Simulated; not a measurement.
System: rocksalt CaSe, space group Fm-3m, 2 atoms in the primitive cell. The cell is scaled uniformly. PBE, built-in PAW, no spin polarisation, no spin-orbit coupling, 8×8×8 k mesh, 420 eV cutoff.

At a = 5.912 Å the lowest conduction levels at the points plotted lie 2.03 eV (X), 3.28 eV (K), 3.36 eV (Γ) and 4.41 eV (W) above the valence top at Γ.

Q: How does each level move from a = 5.791 Å to a = 6.028 Å?

A: X rises by 0.29 eV, K rises by 0.06 eV, Γ falls by 0.63 eV and W falls by 0.10 eV. Straight lines against ln V have slopes of +2.4 eV at X, +0.6 eV at K, −5.3 eV at Γ and −0.9 eV at W. The lowest is the one at X, over the whole range, so among these points the gap stays indirect.

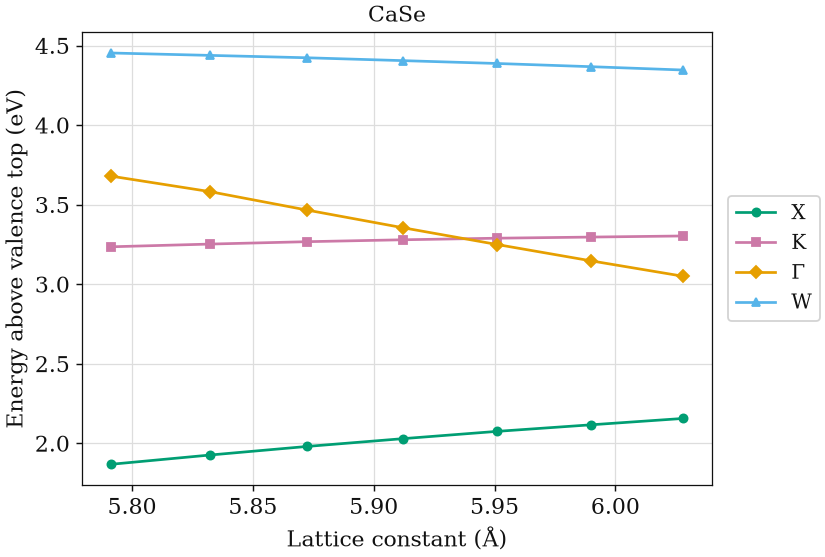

Lowest conduction level at each named k point, counted from the valence-band top at Γ.

```csv
cell,X (eV),K (eV),Γ (eV),W (eV),pressure (GPa)
a = 5.791 Å,1.87,3.24,3.68,4.45,4.9
a = 5.832 Å,1.93,3.25,3.58,4.44,3.5
a = 5.872 Å,1.98,3.27,3.47,4.42,2.3
a = 5.912 Å,2.03,3.28,3.36,4.41,1.2
a = 5.951 Å,2.08,3.29,3.25,4.39,0.2
a = 5.990 Å,2.12,3.30,3.15,4.37,−0.7
a = 6.028 Å,2.16,3.30,3.05,4.35,−1.6
```

Spin-orbit coupling is left out, which matters for Se. LDA, GGA and most meta-GGA functionals understate gaps.

Cost: 7 timed runs behind this (PBE single point; inputs of 2 atoms) took 1 to 1.4 s of wall time each (median 1.1 s), on one thread of Intel Xeon at 2.3 GHz. Launch command: `dft run input.yaml --threads 1 --pin off --max-ram 3584MiB --backend cpu --events-out ev --progress --plain --runs-dir out`. The hosts were shared, so the times are rough. The program was a development build.
